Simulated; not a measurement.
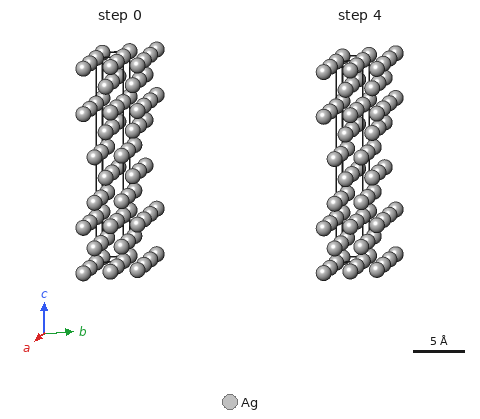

The structure of solid Ag (set up in R-3m) before (left) and after (right) a relaxation, at one scale.

Style: spheres-only. Shown: the conventional cell (3 times the calculation's cell), repeated 3 × 2 × 1 with one cell outlined, slightly off an axis. Lengths and directions refer to the drawn axes.

Case: relaxed at 18 GPa.

Method: DFT LDA, scalar-relativistic, plane waves, PAW.

Input file:
```yaml
crystal:
  lattice:
    - [1.3931475613, 0.8043341193, 6.8409184881]
    - [-1.3931475613, 0.8043341193, 6.8409184881]
    - [0.0, -1.6086682393, 6.840918488]
  atoms:
    - { symbol: Ag, position: [0.0, 0.0, 0.0] }
    - { symbol: Ag, position: [0.7776742834, 0.7776742834, 0.7776742834] }
    - { symbol: Ag, position: [0.2223257166, 0.2223257166, 0.2223257166] }
basis:
  ecutwfc: 420
kpoints:
  mp_grid: { grid: [18, 18, 18] }
hamiltonian:
  xc: lda
scf:
  occupations: { method: fermi_dirac, width: 0.15 }
output:
  forces: true
  stress: true
  eigenvalues: true
relax:
  adjacent_minimum: "off"
  f_tol: 0.001
  max_steps: 60
  cell: { stress_tol: 0.02, p_target: 18.0 }
```

Launched with:
```bash
dft run input.yaml --threads 1 --pin off --max-ram 3072MiB --backend cpu --events-out ev --progress --plain --runs-dir out
```

**Describe what moved and what it gained.**

The run was cut off at its time limit before the relaxation converged, so the last structure is only a point on the way. Over 3 accepted moves (4 points after the start) the energy rises by 0.184 eV per cell of the calculation. With the target pressure of 18 GPa, the enthalpy E + pV changes by −88.4 meV per cell of the calculation. Pressure: 6.99 GPa at the start and 18.00 GPa at the end. The line search rejected the trial step at point 1 of the run, counted from 0. No atom moves by more than 0.005 Å relative to the cell. The drawn cell changes as follows: a = b 2.786 → 2.736 Å (−1.8 %), c 20.523 → 20.153 Å (−1.8 %); the volume changes by −5.3 %. Near-neighbour distances that change, for instance: Ag1–Ag1 2.786 → 2.736 Å. The space group stays R-3m (No. 166).

Time and hardware: the LDA cell relaxation behind this (3 atoms in its input) was stopped at its time limit after 8.5 min of wall time on one thread of Intel Xeon at 2.5 GHz (Skylake/Cascade Lake), with a peak memory of 0.88 GiB. The host was shared with other jobs. The program was a development build.
